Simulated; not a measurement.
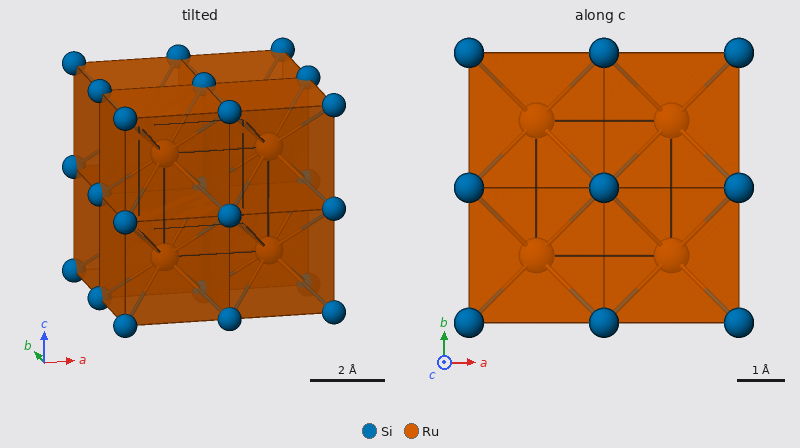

A polyhedral rendering, viewed slightly off an axis and along the c axis. Atoms at the boundary of the conventional unit cell (the box) are drawn once for each face, edge or corner they touch. A few atoms beyond the faces are included. Cell: a = 2.91 Å, b = 2.91 Å, c = 2.91 Å, α = 90.00°, β = 90.00°, γ = 90.00°.

It goes back to a structure listed in the Materials Project. Earlier steps of the study may have refined or changed the cell and positions. The program was used for an electronic-structure calculation on it.

Q: State composition, symmetry and coordination.

A: It has the composition SiRu. The structure has Pm-3m (No. 221) symmetry and a primitive cubic lattice. Type of structure: caesium chloride (CsCl, B2) type. One cell contains 1 Si, 1 Ru, 2 atoms in all. The polyhedra are RuSi8 cubes; they share corners, edges and faces. Si is surrounded by eight Ru in a cubic arrangement at about 2.5 Å. The Ru atoms are each bonded to eight Si in a cubic arrangement at about 2.5 Å. Some metal-metal contacts may not be counted.

The calculation: DFT r2SCAN, scalar-relativistic, plane waves, PAW, with a cutoff energy of 500 eV, a 14×14×14 mesh of k-points, Gaussian smearing of 0.1 eV, no spin polarisation.

Q: What does the calculation say: metal or gapped?

A: No gap: in this calculation bands cross the Fermi level.

Q: List the Bader charges.

A: Si +0.78 e; Ru -0.78 e.

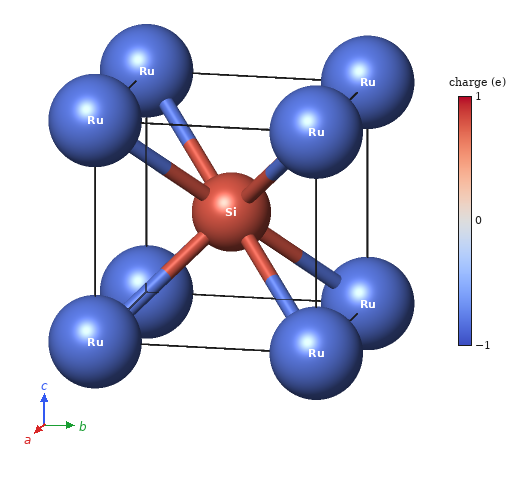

The atoms coloured by those charges. The run's cell of 2 atoms is drawn.

Q: Is this the optimised geometry for these settings?

A: Yes. All forces vanish to within 0.01 eV/Å. The pressure is 0.0 GPa, close to zero.

Time and hardware: the r2SCAN single point behind this (2 atoms in its input) needed 22 s of wall time on one thread of Intel Xeon Platinum 8488C (Sapphire Rapids). Launch command: `dft run input.yaml --threads 1 --pin off --max-ram 2560MiB --backend cpu --events-out ev --progress --plain --runs-dir out`. The host was shared, and the program was a development build.
